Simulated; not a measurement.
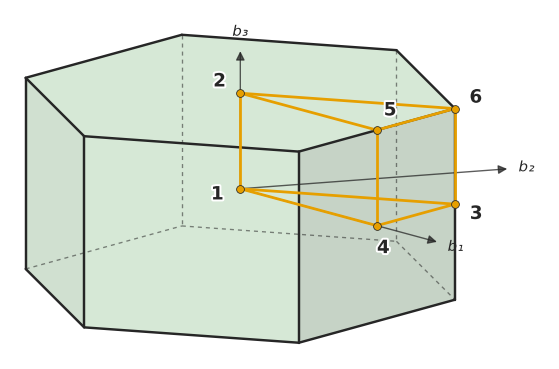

The first Brillouin zone of a primitive hexagonal lattice (hP; extended symbol hP2) is drawn with its special points numbered. Crystal: In, coordinates from a relaxation at fixed volume with DFT PBE, spin-orbit coupling, plane waves, PAW; the starting structure was generated, so it need not be a known form of this composition. Symmetry computed with spglib at a tolerance of 0.002 Å; standard conventional cell.

a = 3.380 Å, b = 3.380 Å, c = 5.662 Å, α = 90.00°, β = 90.00°, γ = 120.00°.

Labels and path follow the convention of Hinuma et al. (2017), as computed by seekpath; the arrows show the directions of the reciprocal primitive vectors b₁, b₂, b₃, in which coordinates are given.

> Give the label and coordinates of each numbered point.

```csv
no.,label,coordinates
1,Γ,"(0, 0, 0)"
2,A,"(0, 0, 1/2)"
3,K,"(1/3, 1/3, 0)"
4,M,"(1/2, 0, 0)"
5,L,"(1/2, 0, 1/2)"
6,H,"(1/3, 1/3, 1/2)"
```

Time and hardware: the PBE fixed-volume relaxation with spin-orbit coupling behind this (2 atoms in its input) took 62 s of wall time on 4 threads (processor not recorded). The program was a development build.
